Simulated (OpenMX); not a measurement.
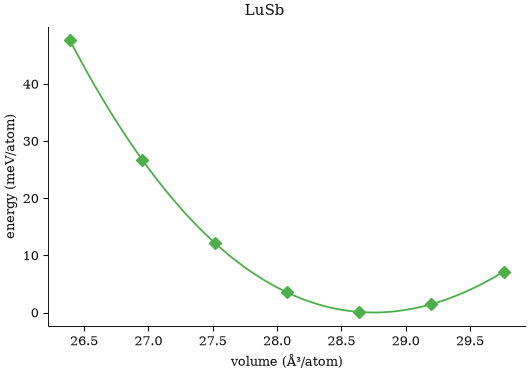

Method: DFT in numerical atomic orbitals with pseudopotentials, no spin polarisation; energies at scaled volumes of the given cell, shape and fractions fixed, counted from the fit's minimum, third-order Birch-Murnaghan fit (OpenMX 3.8.5). Level: PBE.

k mesh 9×9×9; occupations Fermi–Dirac; smearing width 0.05 eV; potentials OpenMX 2013 PBE set; program settings basis standard, basis files Lu Lu8.0-s3p2d2f1, basis files Sb Sb7.0-s3p2d2, grid cutoff 6802.85 eV, grid points 48-48-48.

Cell as given: a = 4.298 Å, b = 4.298 Å, c = 4.298 Å, α = 60.00°, β = 60.00°, γ = 60.00°; 2 atoms.

Figure. Energy against volume for LuSb, space group Fm-3m (No. 225).

A third-order Birch–Murnaghan fit gives V0 = 28.75 Å³/atom, B0 = 68.3 GPa and B′ = 4.0. The energy is 47.61 meV/atom at volume 26.39 Å³/atom and 7.11 meV/atom at 29.76 Å³/atom; the lowest computed point is at volume 28.64 Å³/atom (0.03 meV/atom), in a single well.

Caveats: few d functions beyond semicore.

Run times: 7 of the runs behind this (PBE single point; inputs of 2 atoms) took 88 s to 1.8 min of wall time each (median 1.7 min), on one thread of AMD EPYC 9R45 (Zen 5). Launch command: `openmx LuSb.dat -nt 1 > LuSb.std`. The hosts were shared with other jobs.
